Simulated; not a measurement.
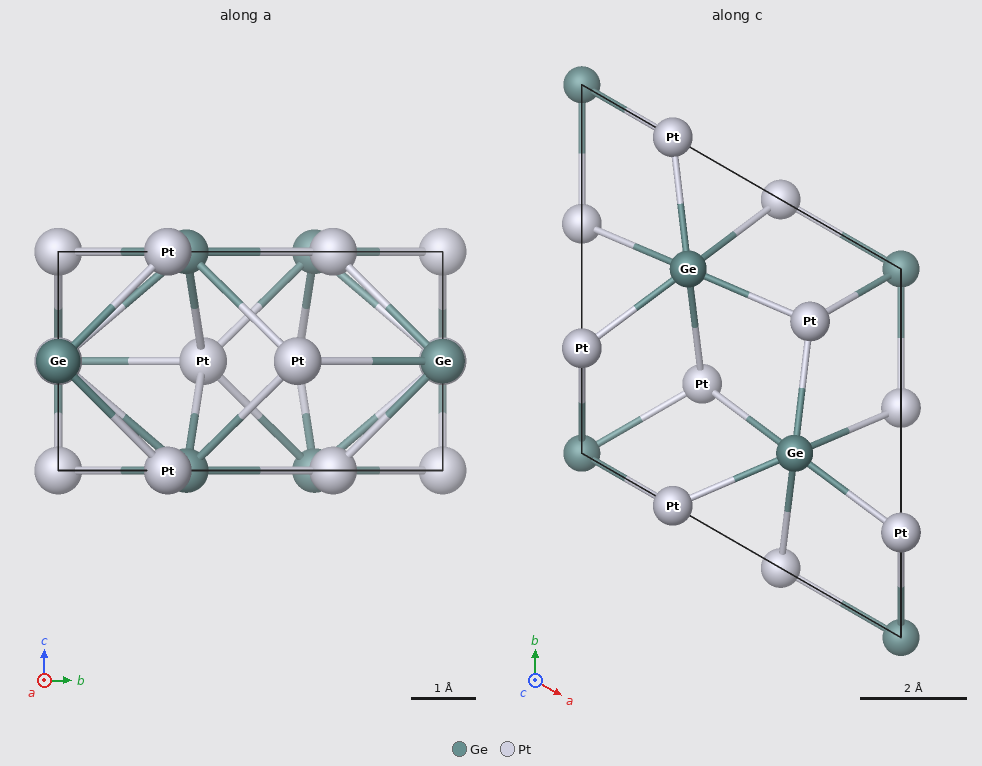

We look at a ball-and-stick model of the crystal along the a axis and along the c axis. The frame is the simulation cell; atoms at its boundary are shown with their periodic copies.

The input file of the run:
```yaml
crystal:
  lattice:
    - [7.0142524434, 0.0, 0.0]
    - [-3.5071262217, 6.0745208046, 0.0]
    - [0.0, 0.0, 3.4586784287]
  atoms:
    - { symbol: Ge, position: [0.6666666667, 0.3333333333, 0.0] }
    - { symbol: Ge, position: [0.3333333333, 0.6666666667, 0.0] }
    - { symbol: Ge, position: [0.0, 0.0, 0.5] }
    - { symbol: Pt, position: [0.6229372121, 0.0, 0.5] }
    - { symbol: Pt, position: [0.3770627879, 0.3770627879, 0.5] }
    - { symbol: Pt, position: [1.0, 0.6229372121, 0.5] }
    - { symbol: Pt, position: [0.0, 0.2849128372, 0.0] }
    - { symbol: Pt, position: [0.7150871628, 0.7150871628, 0.0] }
    - { symbol: Pt, position: [0.2849128372, 0.0, 0.0] }
basis:
  ecutwfc: 420
kpoints:
  mp_grid: { grid: [6, 6, 12] }
hamiltonian:
  xc: pbesol
scf:
  occupations: { method: gaussian, width: 0.15 }
output:
  forces: true
  stress: true
  eigenvalues: true
  write_density: true
  write_potential: true
  elf: true
  volumetric_format: npy
```
Run as:
```sh
dft run input.yaml --threads 2 --pin off --max-ram 5120MiB --backend cpu --events-out ev --progress --plain --runs-dir out
```

Method: DFT PBEsol, scalar-relativistic, plane waves, PAW; 420 eV cutoff, k-point mesh 6×6×12, Gaussian smearing of 0.15 eV, no spin polarisation.

**Metal or not?**

No gap: in this calculation bands cross the Fermi level.

**What is the pressure at this volume?**

The computed pressure is -14.3 GPa (stretched: it would shrink). The stress isn't hydrostatic: its largest component is 15.9 GPa in size.

It derives from a structure listed in the Materials Project. The cell was then strained or its atoms displaced on purpose. It was run through an electronic-structure code as a DFT input.

At this level of theory the run's own cell isn't at rest (stretched, at -14 GPa), so its distances can differ from those at equilibrium, the more so the softer the solid.

Run time: the PBEsol single point behind this (9 atoms in its input) took 39 s of wall time on 2 threads of Intel Xeon at 2.7 GHz, with a peak memory of 0.76 GiB. The host was shared, so the time is rough. The program was a development build.
